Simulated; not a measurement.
System: zincblende BeS, space group F-43m, 2 atoms in the primitive cell, in a cell relaxed beforehand; cubic a = 4.868 Å. Here all lengths are changed by ±0.5 %, and the atoms are carried along without relaxing. r2SCAN, built-in PAW set, no spin polarisation, no spin-orbit coupling, 8×8×8 k mesh, 500 eV cutoff, fixed occupations.

Unstrained, the conduction levels that are followed lie 3.59 eV (X) and 6.03 eV (L) above the valence top at Γ.

Q: How will the band edges respond?

A: For each 1 % of strain: +66 meV at X and −110 meV at L. Over dlnV = 3 % that gives deformation potentials of +2.2 eV at X and −3.7 eV at L, against the valence top.

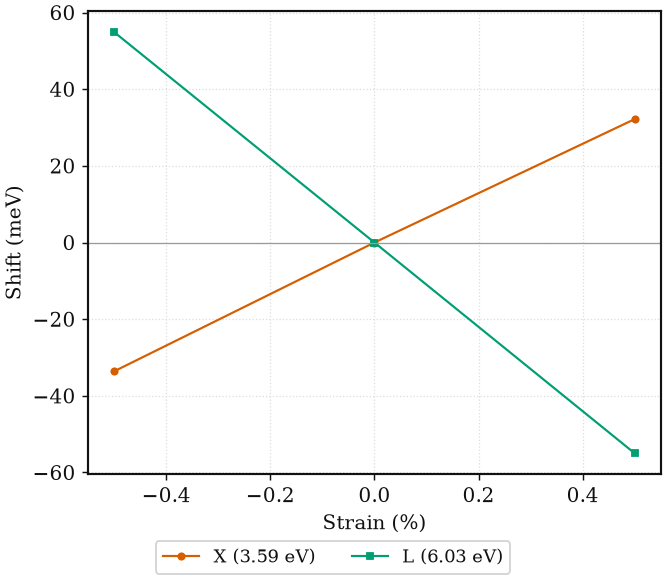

Shifts of the lowest conduction level at the points named, against the centre of the valence top at Γ (unstrained energies in the legend). The lowest empty level at Γ is degenerate or close to the next one, and isn't followed.

The PAW data sets were made with another functional. LDA, GGA and most meta-GGA functionals understate gaps.

Cost: 3 timed runs behind this (inputs of 2 atoms) took 3.7 to 3.8 s of wall time each, on one thread of Arm Neoverse V1. Launch command: `dft run input.yaml --threads 1 --pin off --max-ram 3072MiB --backend cpu --events-out ev --progress --plain --runs-dir out`. The hosts were shared with other jobs. The program was a development build.
